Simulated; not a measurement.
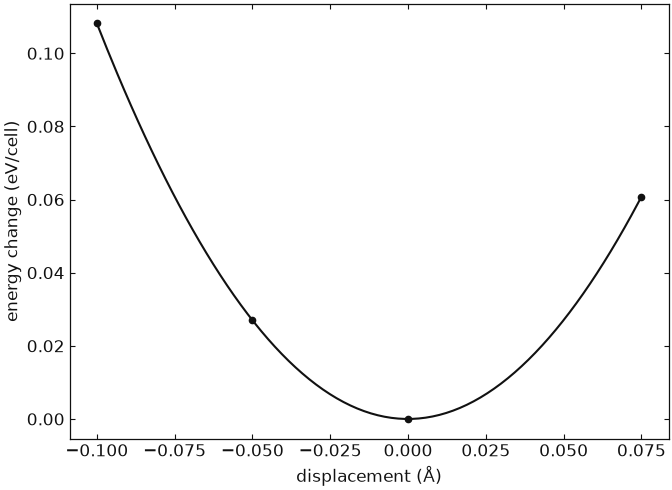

The plot gives the computed energy change against displacement.

Calculation: all atoms of one element of a crystal moved along a line, all else fixed, by plane-wave density functional theory with PAW datasets, free energies less that of the undisturbed cell, pressure positive in compression; scalar-relativistic. Level: PBEsol, no spin polarisation.

For which of these solids was it computed?
A. BiTe, Fm-3m (No. 225), 32.7 Å³/atom, moved element Te, direction [0.0, 0.0, -1.0]
B. Ti₃Al₅, Pmmm (No. 47), 15.7 Å³/atom, moved element Al, direction [0.57735, 0.57735, 0.57735]
C. TaRu, P4/mmm (No. 123), 15.8 Å³/atom, moved element Ru, direction [-0.55622, -0.55622, -0.61744]

Answer. B, Ti₃Al₅: energy change from 0.0000 eV/cell to 0.1082 eV/cell. The others give: TaRu, energy change from 0.0000 eV/cell to 0.8449 eV/cell; BiTe, energy change from 0.0000 eV/cell to 0.0608 eV/cell.

For TaRu, limits of the calculation: reference crystal is not relaxed.

Timing: 18 of the runs behind this (PBEsol single point; inputs of 2 to 8 atoms) took 4.4 to 84 s of wall time each (median 45 s), on 1 to 2 threads of various Arm Neoverse and Intel Xeon processors. The hosts were shared, so the times are rough. The program was a development build.
